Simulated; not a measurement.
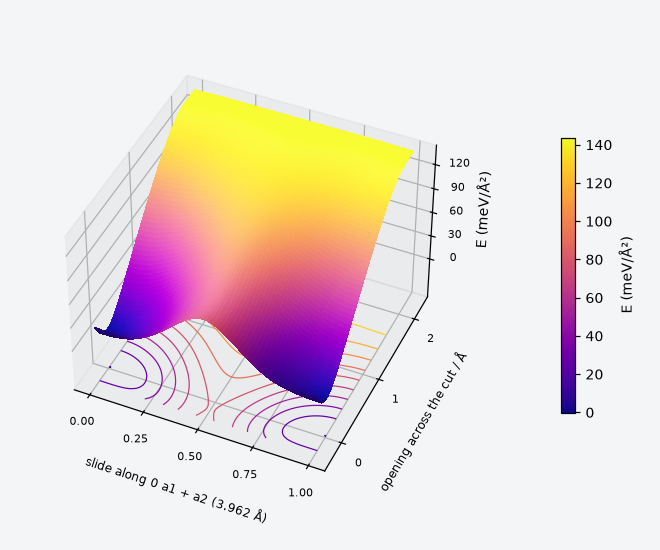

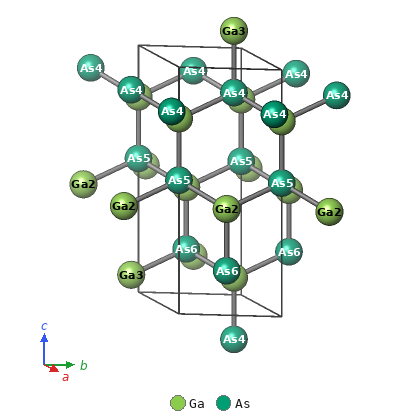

Energy landscape of GaAs (F-43m, No. 216; 6 atoms in the cell). Rigid slide and opening across a plane, one cut a cell; the plane is (1 −1 1) of the conventional cell, and the faces at the cut hold As and Ga. The first coordinate is: slide along 0 a1 + a2 (3.962 Å); the second: opening across the cut. Nothing is relaxed (rigid halves). The scan uses a 6 × 5 grid; 20 points were computed and 10 follow by symmetry. Points are written as (first, second). Energies are in meV/Å², from the lowest grid point. The band gap closes in part of the range. Computed with DFT LDA, scalar-relativistic, plane waves, PAW. Settings: cutoff 420 eV, k-mesh 10×10×4 in the order of the run's cell vectors, gaussian smearing 0.05 eV, no spin polarisation.

In the figure: a relief with its contours projected below, the highest walls cut off. Between grid points the surface is interpolated. The second picture is the structure at the lowest point

**Where are the wells?**

The lowest grid point is at (0.000, 0.00 Å). It is the only kind of minimum in the scanned range. The highest grid point, (0.500, 2.20 Å), lies 147 meV/Å² above the lowest. On the interpolated surface the easiest way out of the lowest well to its copy in the next cell or period passes a barrier of about 76 meV/Å².

Grid values (meV/Å²):

```
second ↓, first →  0/6  1/6  2/6  3/6  4/6  5/6
             2.20  143  144  146  147  146  144
             1.00   84   91  107  116  107   91
             0.40   26   39   71   90   71   39
             0.00    0   13   51   76   51   13
            −0.25   24   24   51   77   51   24
```

Each point was launched as `dft run input.yaml --threads 2 --pin off --max-ram 4096MiB --backend cpu --events-out ev --progress --plain --runs-dir out`. Time for the 20 points that were run: 43 min on 2 threads of Arm Neoverse N1, on a shared host.

PAW datasets: the set soft_1.
